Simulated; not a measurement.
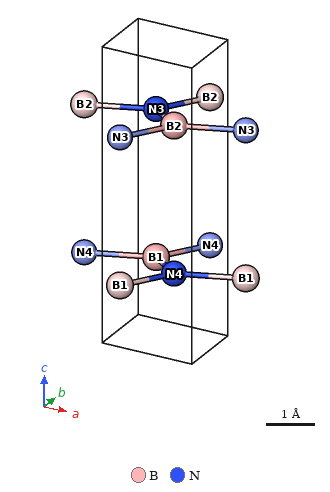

The input geometry of run 1 (ball-and-stick view of the cell of the calculation, seen slightly off an axis; neighbours outside the cell are drawn fainter; atoms are numbered from 1 in the order of the input).

**BN: a failed or faulty run and its cure**

System: BN (P6₃/mmc, 4 atoms in the cell).
Method of run 1: DFT, PBE, dispersion d3bj, plane waves, PAW.

The structure derives from an entry of the Crystallography Open Database. Text and figures count atoms from 1; the logs count them from 0 in places.

## Input, run 1
```yaml
crystal:
  lattice:
    - [2.7069531544, 0.0, 0.0]
    - [-1.3534765772, 2.3442901985, 0.0]
    - [0.0, 0.0, 6.3521729774]
  atoms:
    - { symbol: B, position: [0.3333333333, 0.6666666667, 0.25] }
    - { symbol: B, position: [0.6666666667, 0.3333333333, 0.75] }
    - { symbol: "N", position: [0.3333333333, 0.6666666667, 0.75] }
    - { symbol: "N", position: [0.6666666667, 0.3333333333, 0.25] }
basis:
  ecutwfc: "400 K"
kpoints:
  mp_grid: { grid: [12, 12, 4] }
hamiltonian:
  xc: pbe
  dispersion: d3bj
scf:
  occupations: { method: gaussian, width: 0.05 }
  max_iter: 80
output:
  forces: true
  eigenvalues: true
  stress: true
```

Launched with:
```bash
dft run input.yaml --threads 2 --pin off --max-ram 5120MiB --backend cpu --events-out ev --progress --plain --runs-dir out
```

Hardware: 2 threads of Intel Xeon @ 2.50GHz (Skylake/Cascade Lake), 189 GiB of memory available, shared host.

## Output (run 1)
```
Error: inconsistent input (basis.ecutwfc, kpoints): the smallest per-k basis holds n_pw = 0 plane waves (k-point 1, counted from 0 among those solved) but the deck needs at least 9 band(s) per channel, and no run solves more bands than the smallest per-k basis has plane waves; raise basis.ecutwfc until the smallest per-k basis, which caps the automatic band count, holds at least 9 plane waves
```

Question: Diagnose this run and give a change of the input that cures it.

Answer: A setting was made wrong on purpose: a cutoff in the wrong unit (`basis.ecutwfc`). The program refused the input: “inconsistent input (basis.ecutwfc, kpoints): the smallest per-k basis holds n_pw = 0 plane waves (k-point 1, counted from 0 among those solved) but the deck needs at least 9 band(s) per channel, and no run solves more bands than the smallest per-k basis has plane waves …”

A run of the same system that converges differs from this input as follows (lines with − go, lines with + come):
```diff
-  ecutwfc: "400 K"
+  ecutwfc: 420
-  max_iter: 80
```

## Output, shortened to warnings, some set-up lines, iterations and results (run 2)
```
Basis set: ecut = 420 eV, 795 PW (Γ), exchange–correlation on 40×40×90 points (8 copies of the dense FFT grid, shifted against one another)
Symmetry: 24 space group operations
k-points: 57 of 576
Initial density: superposition of atomic densities (neutral atoms: chi_scale 0, normalization atom), corrected by the library's trained network
[...]
SCF iter   1: F=—  HF=-1084.100193 eV  |F-HF|=—  |Δ(HF+E_count)|=         —  Δρ=2.02e-3  dr2=1.07e-3  ethr=1.77e-3  ⟨swp⟩=5.0  Hψ=3683  notcnv=0
SCF iter   2: F=—  HF=-1084.101383 eV  |F-HF|=—  |Δ(HF+E_count)|=   1.19e-3  Δρ=8.14e-4  dr2=1.37e-4  ethr=6.66e-6  ⟨swp⟩=2.2  Hψ=1524  notcnv=0
SCF iter   3: F=—  HF=-1084.101690 eV  |F-HF|=—  |Δ(HF+E_count)|=   3.08e-4  Δρ=1.91e-4  dr2=6.96e-6  ethr=8.55e-7  ⟨swp⟩=2.6  Hψ=1093  notcnv=0
SCF iter   4: F=—  HF=-1084.101713 eV  |F-HF|=—  |Δ(HF+E_count)|=   2.30e-5  Δρ=2.54e-5  dr2=1.18e-7  ethr=4.35e-8  ⟨swp⟩=2.0  Hψ=1078  notcnv=0
SCF iter   5: F=-1084.101713 eV  HF=-1084.101713 eV  |F-HF|=6.25e-10  |Δ(HF+E_count)|=   3.01e-7  Δρ=3.80e-6  dr2=2.19e-9  ethr=7.37e-10  ⟨swp⟩=2.1  Hψ=1130  notcnv=0
SCF iter   6: F=-1084.101713 eV  HF=-1084.101713 eV  |F-HF|=7.28e-11  |Δ(HF+E_count)|=  5.47e-10  Δρ=1.01e-6  dr2=1.57e-10  ethr=1.37e-11  ⟨swp⟩=1.6  Hψ=2055  notcnv=0
SCF 1 converged in 6 iterations: F = -1084.101713 eV  dr2 = 1.57e-10
SCF converged after 6 iterations
Free energy (F): -1084.101713 eV
Harris-Foulkes:  -1084.101713 eV  (|F-HF|=7.28e-11)
Internal energy: -1084.101713 eV  (E = F + TS)
E sigma→0 (E₀):  -1084.101713 eV
Fermi energy:    5.853144 eV
--- Per-component energies (eV) ---
  E_band       = -42.942488
  E_kinetic    = 345.560617
  E_local      = -615.974493  (includes V_loc(G=0)·N_el)
  E_nonlocal   = 111.819822
  E_hartree    = 190.245288
  E_xc         = -179.027067
  E_vxc        = -221.813202  (∫ρ·V_xc dr)
  E_paw        = -411.231150  (= ΣΔE_a)
  E_vpaw       = -43.025901  (= ΣTr[D̂ρ^β])
  E_aug_tail   = 0.000195  (compensation charges beyond the density's cutoff)
  E_ewald      = -524.985250
  E_disp       = -0.509675  (pairwise vdW)
  E_smearing   = -0.000000  (= −TS)
  E_closure    = 0.000000  (closes the sum)
  Σ components = -1084.101713   (vs F -1084.101713, Δ=0.00e0)
--- Forces (eV/Å), atoms counted from 1 ---
  atom   1  B     -0.00000000    -0.00000000     0.00000000
  atom   2  B      0.00000000     0.00000000     0.00000000
  atom   3  N      0.00000000    -0.00000000     0.00000000
  atom   4  N      0.00000000     0.00000000     0.00000000
  max |Σ_I F_I| component: 7.40e-17 eV/Å
--- Stress (GPa, compression-positive) ---
      -61.047948       0.000000       0.000000
        0.000000     -61.047948       0.000000
        0.000000       0.000000       1.020106
  P = ⅓ Tr σ = -40.3586 GPa (-403.586 kbar)
```

## The two runs side by side

| quantity | run 1 | run 2 |
| --- | --- | --- |
| outcome | refused | converged |
| free energy per atom (eV) | – | −271.0254 |
| gap on the mesh (eV) | – | 3.77 |
| pressure (GPa) | – | −40.36 |
| volume per atom (Å³) | – | 10.08 |
| largest force (eV/Å) | – | 0.000 |
| SCF iterations | – | 6 |
| irreducible k-points | – | 57 |
| plane waves at Γ | – | 795 |
